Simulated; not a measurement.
Read the following structure.

```cif
data_structure
_symmetry_space_group_name_H-M 'P 1'
_symmetry_Int_Tables_number 1
_cell_length_a 6.6798
_cell_length_b 3.3536
_cell_length_c 5.4997
_cell_angle_alpha 90.000
_cell_angle_beta 90.000
_cell_angle_gamma 90.000
_cell_volume 123.20
loop_
_atom_site_label
_atom_site_type_symbol
_atom_site_fract_x
_atom_site_fract_y
_atom_site_fract_z
_atom_site_occupancy
In1 In 0.00000 0.00000 0.99711 1
Ga1 Ga 0.16667 0.50000 0.49592 1
N1 N 0.16667 0.50000 0.14601 1
N2 N 0.00000 0.00000 0.60256 1
In2 In 0.50000 0.50000 0.99711 1
Ga2 Ga 0.66667 0.00000 0.49592 1
N3 N 0.66667 0.00000 0.14601 1
N4 N 0.50000 0.50000 0.60256 1
```

Work out the structure from the coordinates.

Formula: InGaN₂. Space group Cm (No. 8), lattice base-centred monoclinic. Cell content: 2 In, 2 Ga, 4 N, that is 2 formula units. Each In atom has four N in a distorted tetrahedral arrangement at 2.17 to 2.37 Å around it. Around each Ga lie four N in a distorted tetrahedral arrangement at 1.92 to 2.30 Å. N takes two kinds of site: 2a with three In and one Ga in a distorted tetrahedral arrangement (2.17 to 2.37 Å to In, 1.92 Å to Ga); 2a with three Ga and one In in a distorted tetrahedral arrangement (2.10 to 2.30 Å to Ga, 2.17 Å to In). The bonds build a three-dimensional framework.

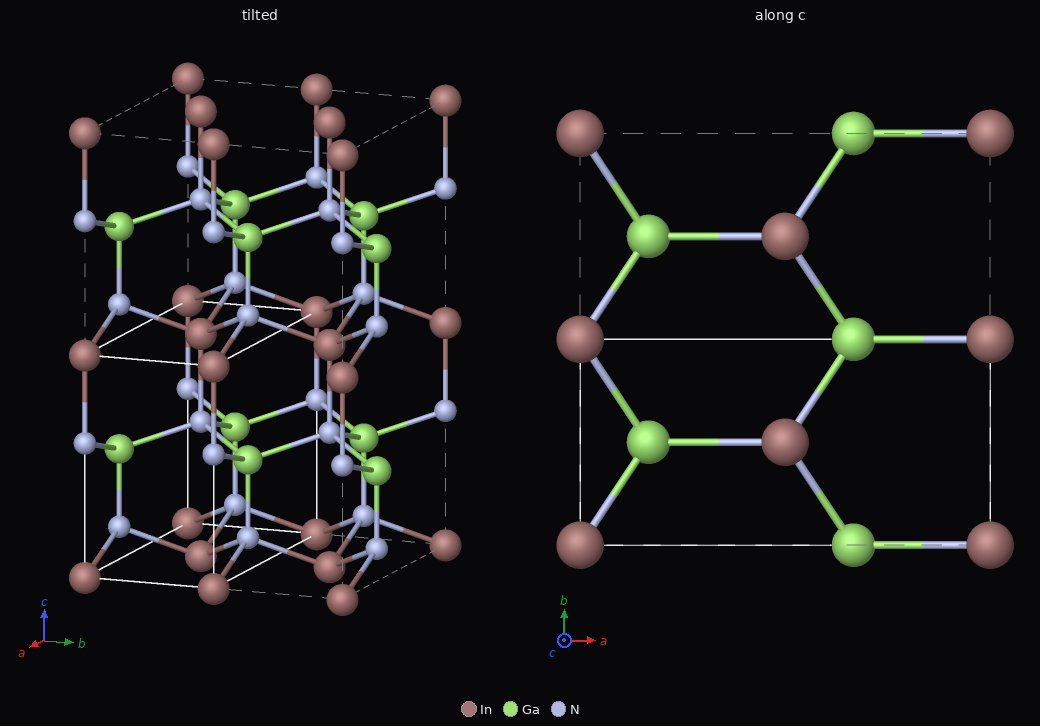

A ball-and-stick picture of a crystal structure, seen slightly off an axis and along the c axis. The solid frame is a single conventional unit cell within a 1×2×2 block.

The initial geometry was a structure listed in the Materials Project. The cell was then strained or its atoms displaced on purpose. The program was used for an electronic-structure calculation on it.

At this level of theory the cell isn't at rest (stretched, at -14 GPa and force components up to 0.7 eV/Å), so its distances can differ from those at equilibrium, the more so the softer the solid.

Run time: the PBEsol single point behind this (4 atoms in its input) took 25 s (wall time) on one thread of Intel Xeon 6975P-C (Granite Rapids), with a peak memory of 0.61 GiB. The command was `dft run input.yaml --threads 1 --pin off --max-ram 2560MiB --backend cpu --events-out ev --progress --plain --runs-dir out`. The host was shared, and the program was a development build.
